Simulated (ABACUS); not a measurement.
**Run report: GaP, geometry relaxation (part 1 of 2)**

The run: geometry relaxation of GaP (F-43m, 2 atoms in the cell). Method and program: Kohn-Sham DFT of a periodic cell, OLYP, PseudoDojo NC SR 0.4.1 PBE standard, no spin polarisation (ABACUS 3.10.1).

The structure derives from an entry of the Crystallography Open Database.

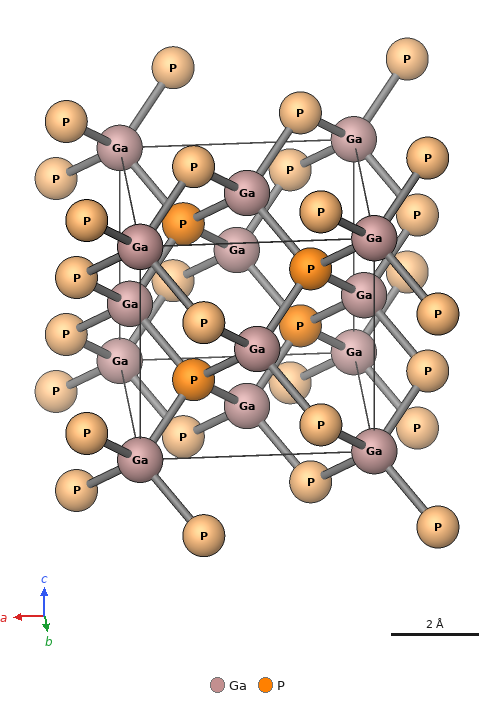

Fig. 1: The input geometry (ball-and-stick view of the cell 4 times as large as that of the calculation, set on its symmetry axes, seen at an oblique angle; neighbours outside the cell are drawn fainter).

Input:
```
INPUT_PARAMETERS
suffix              GaP
calculation         cell-relax
basis_type          pw
pseudo_dir          ./
symmetry            1
dft_functional      GGA_X_OPTX+GGA_C_LYP
ecutwfc             81
pseudo_rcut         10
nspin               1
nbands              13
ks_solver           dav
smearing_method     fd
smearing_sigma      0.00367493
scf_thr             1e-08
scf_nmax            100
mixing_type         broyden
mixing_beta         0.7
cal_force           1
cal_stress          1
relax_nmax          60
force_thr_ev        0.02
relax_method        cg
out_stru            1
stress_thr          0.2
kpar                4
```

File STRU:
```
ATOMIC_SPECIES
Ga 69.7230 Ga.upf
P 30.9738 P.upf

LATTICE_CONSTANT
1.8897261246

LATTICE_VECTORS
0.0000000000 2.7252500000 2.7252500000
2.7252500000 0.0000000000 2.7252500000
2.7252500000 2.7252500000 0.0000000000

ATOMIC_POSITIONS
Cartesian

Ga
0.0
1
0.0000000000 0.0000000000 0.0000000000 1 1 1

P
0.0
1
4.0878750000 4.0878750000 4.0878750000 1 1 1
```

File KPT:
```
K_POINTS
0
Gamma
6 6 6 0 0 0
```

Run on 4 threads of Intel Xeon (Sapphire Rapids), 16 GiB of memory available, shared host.

Command:
```bash
OMP_NUM_THREADS=1 mpirun -np 4 abacus > log
```

Log:
```
ABACUS v3.10.1

               Atomic-orbital Based Ab-initio Computation at UStc

 ------------------------------------------------------------------------------------

 READING GENERAL INFORMATION
                           global_out_dir = OUT.GaP/
                           global_in_card = INPUT
                               pseudo_dir = ./
                              orbital_dir =
                                    DSIZE = 4
                                    GSIZE = 1

 READING UNITCELL INFORMATION
                                    ntype = 2
                  lattice constant (Bohr) = 1.88973
              lattice constant (Angstrom) = 1

 READING ATOM TYPE 1
                               atom label = Ga
                      L=0, number of zeta = 1
                      L=1, number of zeta = 1
                      L=2, number of zeta = 1
             number of atom for this type = 1

 READING ATOM TYPE 2
                               atom label = P
                      L=0, number of zeta = 1
                      L=1, number of zeta = 1
                      L=2, number of zeta = 1
             number of atom for this type = 1

                        TOTAL ATOM NUMBER = 2
CARTESIAN COORDINATES ( UNIT =       1.889726124600 Bohr ).
    atom                   x                   y                   z     mag                  vx                  vy                  vz
tauc_Ga1            0.0000000000        0.0000000000        0.0000000000  0.0000        0.0000000000        0.0000000000        0.0000000000
tauc_P1            4.0878750000        4.0878750000        4.0878750000  0.0000        0.0000000000        0.0000000000        0.0000000000

                          Volume (Bohr^3) = 273.178
                             Volume (A^3) = 40.4807

 Lattice vectors: (Cartesian coordinate: in unit of a_0)
                   +0            +2.72525            +2.72525
             +2.72525                  +0            +2.72525
             +2.72525            +2.72525                  +0
 Reciprocal vectors: (Cartesian coordinate: in unit of 2 pi/a_0)
            -0.183469           +0.183469           +0.183469
            +0.183469           -0.183469           +0.183469
            +0.183469           +0.183469           -0.183469
 The esolver type has been set to : ksdft_pw

                PAO radial cut off (Bohr) = 10

 Read in pseudopotential file is Ga.upf
                     pseudopotential type = NC
          exchange-correlation functional = PBE
                 nonlocal core correction = 1
                        valence electrons = 13
                                     lmax = 2
                           number of zeta = 3
                     number of projectors = 6
                           L of projector = 0
                           L of projector = 0
                           L of projector = 1
                           L of projector = 1
                           L of projector = 2
                           L of projector = 2
 XC functional updated to : GGA_X_OPTX+GGA_C_LYP
          exchange-correlation functional = GGA_X_OPTX+GGA_C_LYP
                PAO radial cut off (Bohr) = 10

 Read in pseudopotential file is P.upf
                     pseudopotential type = NC
          exchange-correlation functional = PBE
                 nonlocal core correction = 1
                        valence electrons = 5
                                     lmax = 2
                           number of zeta = 2
                     number of projectors = 6
                           L of projector = 0
                           L of projector = 0
                           L of projector = 1
                           L of projector = 1
                           L of projector = 2
                           L of projector = 2
 XC functional updated to : GGA_X_OPTX+GGA_C_LYP
          exchange-correlation functional = GGA_X_OPTX+GGA_C_LYP
     initial pseudo atomic orbital number = 13

 SETUP THE ELECTRONS NUMBER
            electron number of element Ga = 13
      total electron number of element Ga = 13
             electron number of element P = 5
       total electron number of element P = 5
            AUTOSET number of electrons:  = 18
                           occupied bands = 9
                                   NBANDS = 13
                                   NLOCAL = 18

%%%%%%%%%%%%%%%%%%%%%%%%%%%%%%%%%%%%%%%%%%%%%%%%%%%%%%%%%%%%%%%%%%%%%%%%%%%%%%%%%%%%%%%%%%%%%%%%%%%%%%%%%%
 Warning: the number of valence electrons in pseudopotential > 3 for Ga: [Ar] 3d10 4s2 4p1
 Pseudopotentials with additional electrons can yield (more) accurate outcomes, but may be less efficient.
 If you're confident that your chosen pseudopotential is appropriate, you can safely ignore this warning.
%%%%%%%%%%%%%%%%%%%%%%%%%%%%%%%%%%%%%%%%%%%%%%%%%%%%%%%%%%%%%%%%%%%%%%%%%%%%%%%%%%%%%%%%%%%%%%%%%%%%%%%%%%

 SETUP THE PLANE WAVE BASIS
 energy cutoff for charge/potential (unit:Ry) = 324
            fft grid for charge/potential = [ 45, 45, 45 ]
                        fft grid division = [ 1, 1, 1 ]
        big fft grid for charge/potential = [ 45, 45, 45 ]
                                     nbxx = 91125
                                     nrxx = 91125

 SETUP PLANE WAVES FOR CHARGE/POTENTIAL
                    number of plane waves = 26813
                         number of sticks = 1177

 PARALLEL PW FOR CHARGE/POTENTIAL
     PROC   COLUMNS(POT)             PW
        1           1177          26813
 --------------- sum -------------------
        1           1177          26813
                            number of |g| = 293
                                  max |g| = 29.2178
                                  min |g| = 0

----------- Double Check Mixing Parameters Begin ------------
mixing_type: broyden
mixing_beta: 0.7
mixing_gg0: 1
mixing_gg0_min: 0.1
mixing_ndim: 8
----------- Double Check Mixing Parameters End ------------

 LATTICE VECTORS: (CARTESIAN COORDINATE: IN UNIT OF A0)
                   +0            +2.72525            +2.72525
             +2.72525                  +0            +2.72525
             +2.72525            +2.72525                  +0
                       right hand lattice = 1
                                   NORM_A = 3.85409
                                   NORM_B = 3.85409
                                   NORM_C = 3.85409
                           ALPHA (DEGREE) = 60
                           BETA  (DEGREE) = 60
                           GAMMA (DEGREE) = 60

 The lattice vectors have been changed (STRU_SIMPLE.cif)

(for optimal symmetric configuration:)
                             BRAVAIS TYPE = 3
                     BRAVAIS LATTICE NAME = 03. Cubic F (face-centered)
                                    ibrav = 3
                                    IBRAV = 3
                                  BRAVAIS = FACE CENTERED CUBIC
                       LATTICE CONSTANT A = 5.4505
Original cell was already a primitive cell.
                        ROTATION MATRICES = 48
              PURE POINT GROUP OPERATIONS = 24
                   SPACE GROUP OPERATIONS = 24
                                       C2 = 3
                                       C3 = 8
                                       C4 = 0
                                       C6 = 0
                                       S1 = 6
                                       S3 = 0
                                       S4 = 6
                                       S6 = 0
                              POINT GROUP = T_d
                                       C2 = 3
                                       C3 = 8
                                       C4 = 0
                                       C6 = 0
                                       S1 = 6
                                       S3 = 0
                                       S4 = 6
                                       S6 = 0
               POINT GROUP IN SPACE GROUP = T_d

 SETUP K-POINTS
                                    nspin = 1
                   Input type of k points = Monkhorst-Pack(Gamma)
                                   nkstot = 216
                       right hand lattice = 1
(for reciprocal lattice: )
                             BRAVAIS TYPE = 2
                     BRAVAIS LATTICE NAME = 02. Cubic I (body-centered)
                                    ibrav = 2
                       right hand lattice = 1
(for k-lattice: )
                             BRAVAIS TYPE = 2
                     BRAVAIS LATTICE NAME = 02. Cubic I (body-centered)
                                    ibrav = 2
                       right hand lattice = 1
                        ROTATION MATRICES = 48
                               nkstot_ibz = 16
K-POINTS REDUCTION ACCORDING TO SYMMETRY
     IBZ    DIRECT_X    DIRECT_Y    DIRECT_Z  WEIGHT  ibz2bz
       1  0.00000000  0.00000000  0.00000000  0.0046       0
       2  0.16666667  0.16666667  0.16666667  0.0370       1
       3  0.33333333  0.33333333  0.33333333  0.0370       2
       4  0.50000000  0.50000000  0.50000000  0.0185       3
       5  0.16666667  0.16666667  0.00000000  0.0278       7
       6  0.33333333  0.33333333  0.16666667  0.1111       8
       7  0.50000000  0.50000000  0.33333333  0.1111       9
       8  0.50000000  0.33333333  0.33333333  0.1111      10
       9  0.33333333  0.16666667  0.16666667  0.0556      11
      10  0.33333333  0.33333333  0.00000000  0.0278      14
      11  0.50000000  0.50000000  0.16666667  0.1111      15
      12 -0.33333333  0.33333333  0.33333333  0.0556      16
      13  0.50000000  0.50000000  0.00000000  0.0139      21
      14  0.50000000  0.33333333  0.16666667  0.1111      51
      15  0.50000000  0.33333333 -0.33333333  0.1111      52
      16  0.50000000  0.33333333 -0.16666667  0.0556      58

                               nkstot now = 16
[... K-POINTS DIRECT COORDINATES: 16 rows ...]

           k-point number in this process = 4
       minimum distributed K point number = 4
[... stars of the k points ...]

[... K-POINTS CARTESIAN COORDINATES: 4 rows ...]

[... K-POINTS DIRECT COORDINATES: 4 rows ...]

 SETUP PLANE WAVES FOR WAVE FUNCTIONS
     energy cutoff for wavefunc (unit:Ry) = 81
              fft grid for wave functions = [ 45, 45, 45 ]
                    number of plane waves = 3943
                         number of sticks = 337

 PARALLEL PW FOR WAVE FUNCTIONS
     PROC   COLUMNS(POT)             PW
        1            337           3943
 --------------- sum -------------------
        1            337           3943

 SETUP NONLOCAL PSEUDOPOTENTIALS IN PLANE WAVE BASIS
 Ga non-local projectors:
 projector 1 L=0
 projector 2 L=0
 projector 3 L=1
 projector 4 L=1
 projector 5 L=2
 projector 6 L=2
 P non-local projectors:
 projector 1 L=0
 projector 2 L=0
 projector 3 L=1
 projector 4 L=1
 projector 5 L=2
 projector 6 L=2
      TOTAL NUMBER OF NONLOCAL PROJECTORS = 36

 Init Non-Local PseudoPotential table :
 Init Non-Local-Pseudopotential done.

                                     npwx = 3386

 Make real space PAO into reciprocal space.
       max mesh points in Pseudopotential = 1001
     dq(describe PAO in reciprocal space) = 0.01
                                    max q = 1808

 number of pseudo atomic orbitals for Ga is 3
WARNING: norm of atomic wavefunction # 2 of atomic type Ga is 0.999997, renormalized
WARNING: norm of atomic wavefunction # 3 of atomic type Ga is 0.998668, renormalized

 number of pseudo atomic orbitals for P is 2
WARNING: norm of atomic wavefunction # 2 of atomic type P is 0.999977, renormalized

 -------------------------------------------
 STEP OF RELAXATION : 1
 -------------------------------------------
                                 init_chg = atomic

 PW ALGORITHM --------------- ION=   1  ELEC=   1--------------------------------
 Notice: Threshold on eigenvalues was too large.
 hsover_error=0.18 > DRHO=0.0875719
 Origin diag ethr = 0.01
 New diag ethr = 0.000486511

 Density error is 0.0877835567342
                          Error Threshold = 0.000486510816688
----------------------------------------------------------
     Energy           Rydberg                 eV
----------------------------------------------------------
 E_KohnSham     -167.5410141979      -2279.5124417906
 E_Harris       -168.1548305996      -2287.8638423793
 E_Fermi        0.6047788448         8.2284383185
----------------------------------------------------------

 PW ALGORITHM --------------- ION=   1  ELEC=   2--------------------------------

 Density error is 0.00643833251378
                          Error Threshold = 0.000487686426301
----------------------------------------------------------
     Energy           Rydberg                 eV
----------------------------------------------------------
 E_KohnSham     -167.5564965584      -2279.7230901119
 E_Harris       -167.0272625614      -2272.5224921766
 E_Fermi        0.6321141015         8.6003535665
----------------------------------------------------------

 PW ALGORITHM --------------- ION=   1  ELEC=   3--------------------------------

 Density error is 0.000734272308685
                          Error Threshold = 3.57685139654e-05
----------------------------------------------------------
     Energy           Rydberg                 eV
----------------------------------------------------------
 E_KohnSham     -167.5579252414      -2279.7425283413
 E_Harris       -167.5362840010      -2279.4480841600
 E_Fermi        0.6340097637         8.6261453736
----------------------------------------------------------

 PW ALGORITHM --------------- ION=   1  ELEC=   4--------------------------------

 Density error is 2.57223986686e-05
                          Error Threshold = 4.07929060381e-06
----------------------------------------------------------
     Energy           Rydberg                 eV
----------------------------------------------------------
 E_KohnSham     -167.5581394451      -2279.7454427316
 E_Harris       -167.5494896070      -2279.6277556474
 E_Fermi        0.6388522287         8.6920304907
----------------------------------------------------------

 PW ALGORITHM --------------- ION=   1  ELEC=   5--------------------------------

 Density error is 2.70909517836e-06
                          Error Threshold = 1.42902214826e-07
```
